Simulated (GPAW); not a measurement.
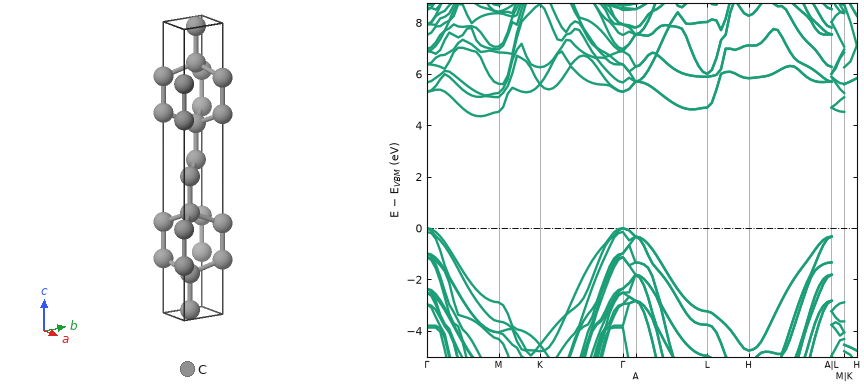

Band structure, beside the structure. Energies are counted from the top of the valence band.

System: C, space group P6_3/mmc (No. 194), 12 atoms in the cell.

Space group P6_3/mmc (No. 194). a = 2.522 Å, b = 2.522 Å, c = 12.356 Å, α = 90.00°, β = 90.00°, γ = 120.00°
| atom | site | symmetry | x | y | z |
| --- | --- | --- | --- | --- | --- |
| C | 4f | 3m. | 0.6667 | 0.3333 | 0.3542 |
| C | 4f | 3m. | 0.6667 | 0.3333 | 0.4792 |
| C | 4e | 3m. | 0.0000 | 0.0000 | 0.8125 |

Level of theory: PBE, GPAW PAW data sets (gpaw-data 1.2.1), no spin polarisation, no spin-orbit coupling, 8×8×2 k mesh, 800 eV cutoff; code GPAW.

Q: What does the band structure say about the gap?

A: The bands leave a gap. The gap along this path is 4.35 eV and indirect, from the valence-band top at Γ to the conduction-band bottom between Γ and M; the smallest direct gap is 5.31 eV, at Γ.

Q: How much do the top valence band and the lowest conduction band disperse along the path?

A: The top valence band spans 4.8 eV and the lowest conduction band 2.0 eV.

Q: How many bands meet at the valence-band top?

A: Two bands meet at the valence-band top at Γ: it is doubly degenerate (spin aside). The next level lies only 0.15 eV lower.

LDA, GGA and most meta-GGA functionals understate gaps. This is a hexagonal form of diamond, not graphite.

The PBE band structure behind this (12 atoms in its input) took 5.7 min (wall time) on one thread of Arm Neoverse V1. The host was shared with other jobs, which can slow a run.
